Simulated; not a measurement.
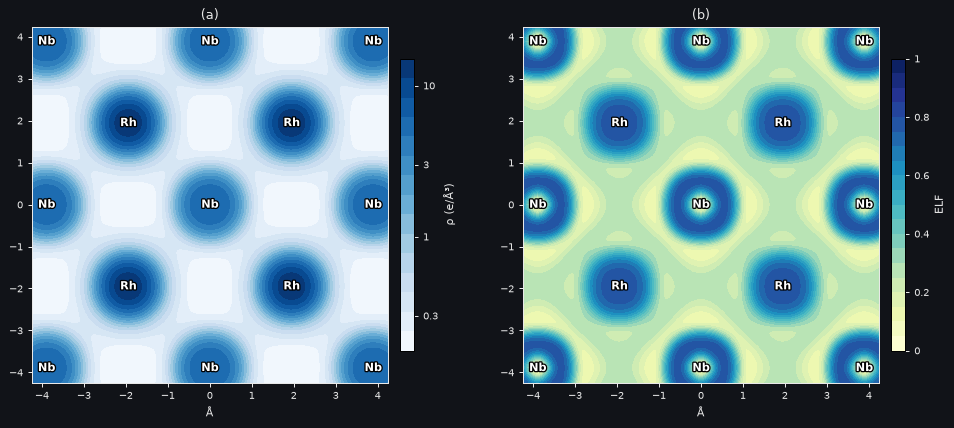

Figure 1: NbRh3. (a) valence charge density (pseudo); (b) electron localisation function on the (001) plane of the conventional cell.

Space group Pm-3m; computed without spin polarisation.

Method: DFT PBE, scalar-relativistic, plane waves, PAW.

Core electrons are frozen (PAW), and the valence fields are smoothed inside the atomic spheres.

What do the fields say about this system?

Atoms in the plane: Nb and Rh.
Nb–Rh (2.75 Å): the density is about 0.34 e/Å³ at the midpoint; the ELF is about 0.25 at the midpoint: no localised pair shows between them.
Between the atoms the lowest density in this plane is 0.18 e/Å³.
The features right at Nb and Rh lie inside the PAW spheres, where the map follows smoothed inner orbitals and isn't to be read closely.

Does the calculation give a band gap?

It is gapless in this calculation (a metal or semimetal).

Time and hardware: the PBE cell relaxation behind this (4 atoms in its input) needed 16 s of wall time on 2 threads of Arm Neoverse V2, with a peak memory of 0.41 GiB. The host was shared with other jobs. The program was a development build.
